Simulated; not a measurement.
**FeSi₂: densities and their changes**

Space group P4/mmm; not relaxed (largest force 0.5 eV/Å); the calculation finds a residual pressure of about 4 GPa at this fixed cell; spin-polarised.

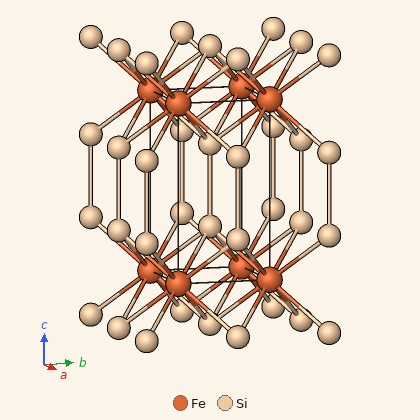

The conventional cell.

The calculation's input:

```
crystal:
  lattice:
    - [2.684, 0.0, 0.0]
    - [0.0, 2.684, 0.0]
    - [0.0, 0.0, 5.128]
  atoms:
    - { symbol: Fe, position: [0.0, 0.0, 0.0], spin: 4.0 }
    - { symbol: Si, position: [0.5, 0.5, 0.27] }
    - { symbol: Si, position: [0.5, 0.5, 0.73] }
magnetization:
  spin_polarized: true
basis:
  ecutwfc: 500
  fft_grid_basis: typed
kpoints:
  mp_grid: { grid: [12, 12, 8] }
hamiltonian:
  xc: pbe
  pseudopotentials: { kind: paw }
scf:
  occupations: { method: gaussian, width: 0.05 }
output:
  forces: true
  stress: true
  eigenvalues: true
  bader: true
  write_density: true
  volumetric_format: npy
  populations: true
  elf: true
```

Command:

```sh
dft run input.yaml --threads 2 --pin off --max-ram 4096MiB --backend cpu --events-out ev --progress --plain --runs-dir out
```

The picture shows the conventional cell (a = 2.68 Å, b = 2.68 Å, c = 5.13 Å, α = 90.00°, β = 90.00°, γ = 90.00°).

Theory: DFT PBE, scalar-relativistic, plane waves, PAW.

Core electrons are frozen (PAW), so the maps are meaningful between the atoms, not at the nuclei.

### 1. Bonding charge

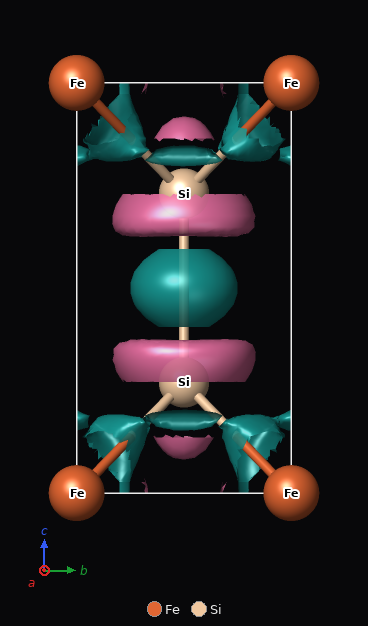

Bonding charge density, ρ(crystal) − Σ ρ(neutral atoms): teal surfaces at +0.05 and pink ones at −0.05 e/Å³, in the conventional cell seen along the a axis (the regions close to the nuclei are left out). Cores are masked to 0.9 Å (Fe) and 0.8 Å (Si).

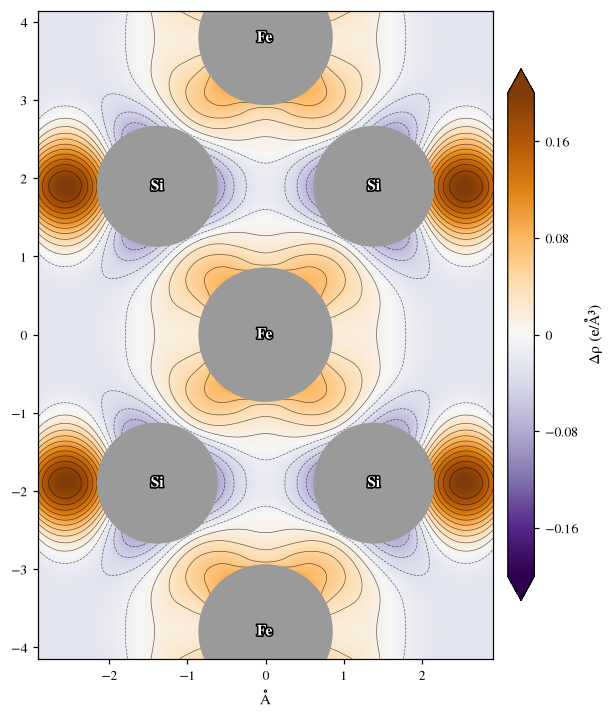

Also shown: a map on the (110) plane of the conventional cell, with grey discs over the atomic cores.

Describe the bonding charge.

Fe–Si (2.35 Å): Δρ is +0.06 e/Å³ at the midpoint. Si–Si (2.36 Å): Δρ is +0.2 e/Å³ at the midpoint, where it peaks: a build-up of bond charge. Fe–Fe (2.68 Å): Δρ is +0.018 e/Å³ at the midpoint (this contact isn't in the plane drawn). Over the whole cell, outside the masked cores, the largest gain, 0.2 e/Å³, lies 1.2 Å from a silicon nucleus, and the largest loss lies at the edge of the masked core of Si. The rearranged charge, half the integral of |Δρ|, is about 0.22 e an atom. Bader charges: Fe −0.52 and Si +0.26 e. Among metals such charges hang on how the charge between the atoms is shared out.

### 2. States by energy

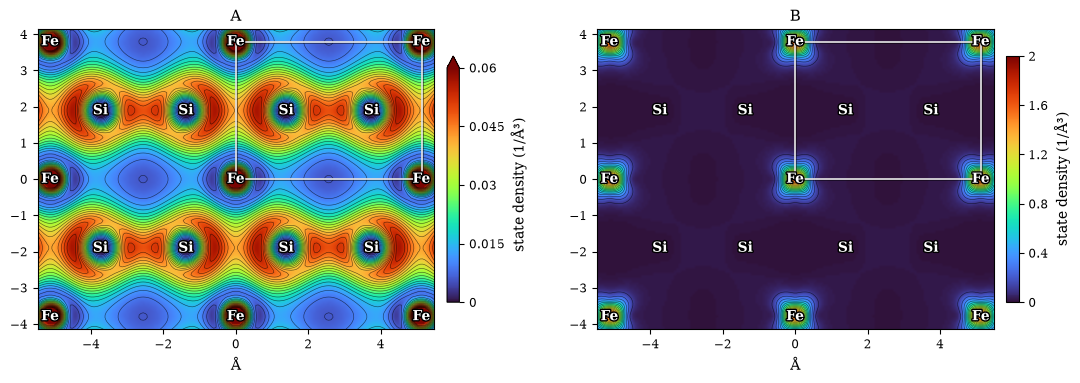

FeSi₂: densities of the states in two energy windows, on the (110) plane of the conventional cell.

The windows, about the Fermi level, are −14.0 to −9.3 eV and −1.2 to 0.0 eV. Which panel shows which?

Panel A: −14.0 to −9.3 eV, the lower third of the occupied valence band, mainly Si 3s (55 %), Si 3p (30 %) and Fe 4s (10 %).
Panel B: −1.2 to 0.0 eV, the filled states just under the Fermi level, mainly Fe 3d (75 %) and Si 3p (20 %).
The characters are Löwdin shares on a minimal set of atomic orbitals. At the bottom of an sp band the diffuse p orbitals of such a set take a share of s-like charge between the atoms, so the p share there is overstated.

### 3. Change of volume

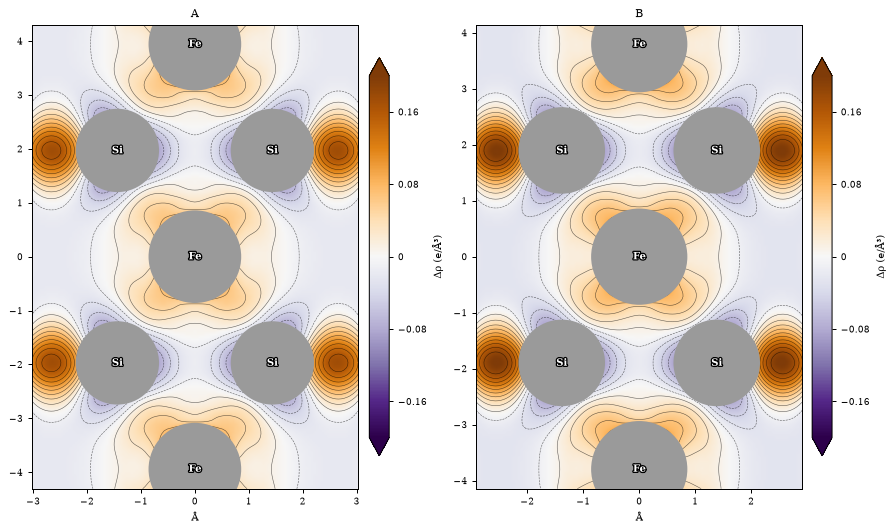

FeSi₂: deformation density on the (11̄0) plane of the conventional cell at two volumes, with the same fractional coordinates and one colour scale. Grey discs cover the cores.

Which panel is the larger cell, by how much, and what changes?

A is the larger cell: A has 112 % of the volume of B.
- From B to A, Fe–Si goes from 2.35 to 2.44 Å, and Δρ at its midpoint from +0.06 to +0.05 e/Å³.
- From B to A, Si–Si goes from 2.36 to 2.45 Å, and Δρ at its midpoint from +0.2 to +0.17 e/Å³.
- The pressure is 4 GPa in B and −14 GPa in A.
- The rearranged charge is 0.22 e an atom in B and 0.21 e in A.
- The net moment is 0.06 μB a cell in B and 0.17 μB in A.

### 4. Putting it together

The two pressures give a mean stiffness −ΔP/Δln V of about 155 GPa over this range, with the atoms held at their fractional positions.

Cost: 3 timed runs behind this (inputs of 3 atoms) took 13 to 42 s of wall time each, on 2 threads of Arm Neoverse N1. The hosts were shared, and the program was a development build.
